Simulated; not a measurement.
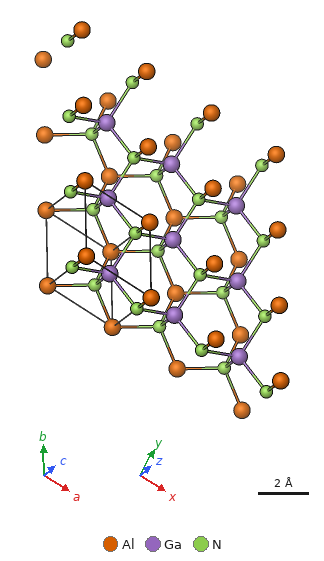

Energy scan for crystalline AlGaN2 (P3m1), in which the cell is strained along y alone, with the atoms kept at their fractional coordinates. x, y and z are the Cartesian axes of the input. The picture shows the reference cell. A ball-and-stick model of the cell of the calculation, repeated 3 × 3 × 1 with one cell outlined, seen along the c axis, with a slight tilt.

These are results of DFT r2SCAN, scalar-relativistic, plane waves, PAW, not measurements. Settings: plane-wave cutoff 500 eV; k-point mesh 12 × 12 × 6; occupations gaussian; smearing width 0.05 eV; no spin polarisation. Energies (free energies at the smearing named) are counted from the cell as listed in its source, which wasn't relaxed.

```
Al Ga N
1.0
     3.14528    0.00000    0.00000
    -1.57264    2.72389    0.00000
     0.00000    0.00000    5.09689
Al Ga N
1 1 2
Direct
  0.00000 0.00000 0.99926
  0.66667 0.33333 0.49717
  0.66667 0.33333 0.11180
  0.00000 0.00000 0.62816
```

What energies does the calculation give (the strain: −0.1000, −0.0750, −0.0500, −0.0250, 0.0000, 0.0250, 0.0500, 0.0750, 0.0875, 0.1000)?

Answer.
```
 strain  ΔE (meV/atom)
−0.1000          191.5
−0.0750          100.5
−0.0500           41.4
−0.0250            9.3
 0.0000            0.0
 0.0250            9.7
 0.0500           35.4
 0.0750           74.2
 0.0875           97.9
 0.1000          124.0
```

Of the computed points the lowest is at the strain 0.00, 0.0 meV/atom. At the ends of the scan the energy is 191.5 meV/atom (−0.10) and 124.0 meV/atom (0.10). The distortion takes the space group from P3m1 to Cm. At the strain −0.10 the cell of the drawing goes b 3.145 → 2.913 Å, γ 120.0° → 122.7°.

As a plot:

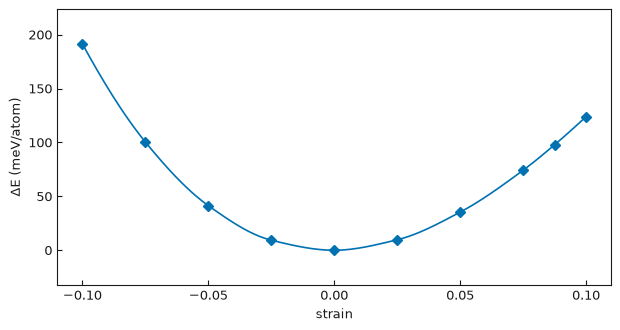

Timing: 10 of the runs behind this (r2SCAN single point; inputs of 4 atoms) took 22 to 97 s of wall time each (median 71 s), on one thread of Arm Neoverse V2 or Intel Xeon at 2.5 GHz (Skylake/Cascade Lake). Launch command: `dft run input.yaml --threads 1 --pin off --max-ram 2560MiB --backend cpu --events-out ev --progress --plain --runs-dir out`. The hosts were shared, so the times are rough. The program was a development build.
